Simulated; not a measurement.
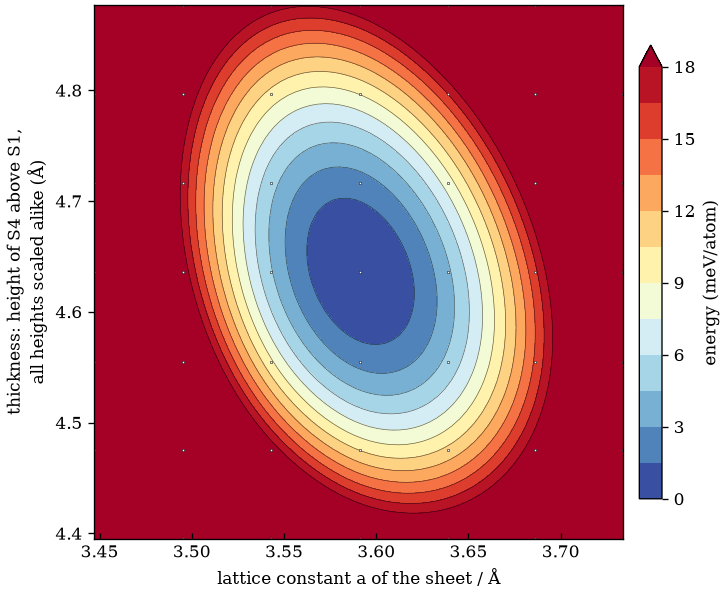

A two-dimensional sheet of GaS (4 atoms in the cell). 
- The lattice constant and the thickness of a sheet are varied, nothing relaxed.
- Coordinates scanned: (1) lattice constant a of the sheet (both vectors scaled alike); (2) thickness: height of S4 above S1, all heights scaled alike.
- The scan uses a 7 × 7 grid.
- Points are written as (first, second).
- All energies are given in meV/atom relative to the lowest grid point.
- Computed with DFT PBE+D3(BJ), scalar-relativistic, plane waves, PAW. Settings: cutoff 420 eV, k-mesh 9×9×1, gaussian smearing 0.02 eV, no spin polarisation.

The picture shows filled contours, dots at the grid points, one colour for all values above the top of the scale. Between grid points the surface is interpolated.

**Estimate the position of the minimum and the force constants in these coordinates.**

The interpolated minimum is at the first coordinate ≈ 3.591 Å, the second coordinate ≈ 4.636 Å. The curvatures there are about 15 eV/Å² and 3 eV/Å², with a cross term of about 1.9 eV/Å² (per cell of 4 atoms). Round the minimum the valley is somewhat tilted: raising the first coordinate shifts the best value of the second coordinate downwards (coupling k₁₂/√(k₁₁k₂₂) about 0.3).

Cost: the run behind this (4 atoms in its input) took 8.8 min of wall time on one thread of Arm Neoverse V1. The command was `dft run input.yaml --threads 1 --pin off --max-ram 3072MiB --backend cpu --events-out ev --progress --plain --runs-dir out`. The host was shared with other jobs. The program was a development build.
